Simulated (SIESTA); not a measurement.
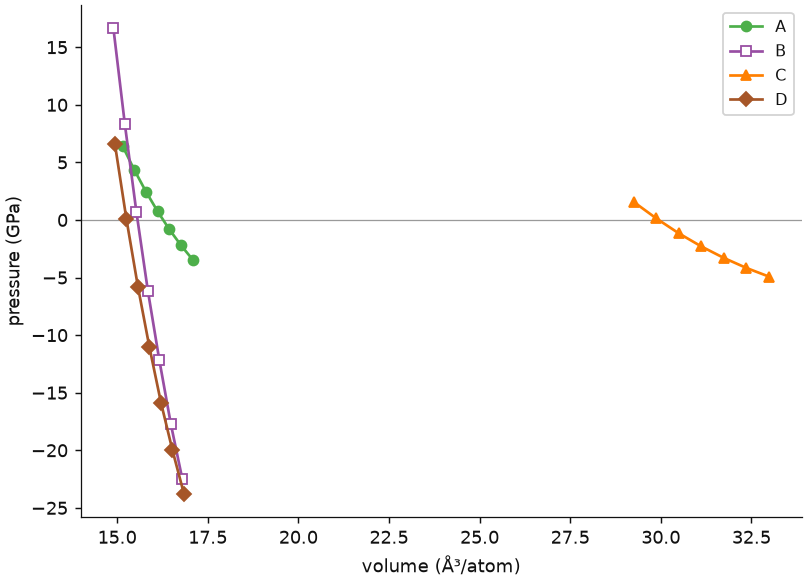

The figure shows the pressure against volume, with one curve for each element, for Al, Bi, Mo and W (all in space group Im-3m (No. 229)). The labels are replaced by letters.

Calculation (SIESTA 5.4.2): DFT in numerical atomic orbitals with pseudopotentials, no spin polarisation; energies at scaled volumes of the given cell, shape and fractions fixed, counted from the fit's minimum, third-order Birch-Murnaghan fit. Level: LDA.

- occupations: Fermi–Dirac
- smearing width: 0.05 eV
- potentials: PseudoDojo 0.4 standard, converted to PSML, two zetas on semicore shells

Question: Which letter stands for which compound?

Answer: A: Al; B: W; C: Bi; D: Mo.

Note: mulliken charges mean little with such far-reaching orbitals; short basis over semicore shells (W); spin-orbit coupling left out, heavy elements (Bi).

Cost: 4 timed runs behind this (LDA equation of state) needed 88 s to 14 min of wall time each, on one thread of Arm Neoverse V1 or Intel Xeon at 2.5 GHz (Skylake/Cascade Lake). The hosts were shared with other jobs, which can slow a run.
